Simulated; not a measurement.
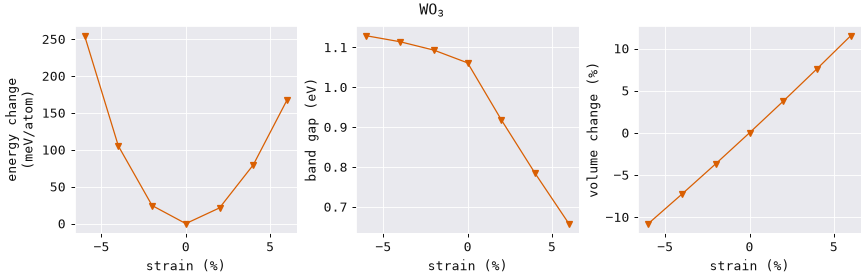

**Figure.** Energy change, band gap and volume change against strain for WO₃, space group Pm-3m (No. 221).

The energy rises on both sides of the starting structure, which is therefore the lowest of these points. The energy change is 255 meV/atom at strain −6 % and 167 meV/atom at 6 %; the lowest computed point is at strain 0 % (0 meV/atom), in a single well. The band gap stays open and runs from 1.129 eV at strain −6 % to 0.658 eV at 6 %. The volume change rises from −10.77 % at strain −6 % to 11.51 % at 6 %.

Computed with an electronic-structure code: energy, stress and cell of a relaxed crystal along a series of strains, atoms and what the cell freedom names relaxed within the symmetry; plane waves with PAW datasets, Γ-centred k mesh; energies extrapolated to zero smearing. Level: PBE+U, no spin polarisation. Hubbard U_eff: W d 6.2 eV.

- wave cutoff: 420 eV
- k mesh: 8×8×8
- occupations: Gaussian
- smearing width: 0.02 eV
- strain kind: biaxial in the ab plane
- cell freedom: length and tilt of c free

Cell as given: a = 3.827 Å, b = 3.827 Å, c = 3.827 Å, α = 90.00°, β = 90.00°, γ = 90.00°; 4 atoms.

Note: a crossing between the sampled k points may be missed.

Wall times with 4 atoms in the input: PBE+U single point, 4.6 s on one thread of Arm Neoverse V1; PBE+U cell relaxation (6 runs), 30 to 45 s each on one thread of Intel Xeon Platinum 8488C (Sapphire Rapids). The times give a sense of scale, and aren't a controlled comparison. The hosts were shared with other jobs. The program was a development build.
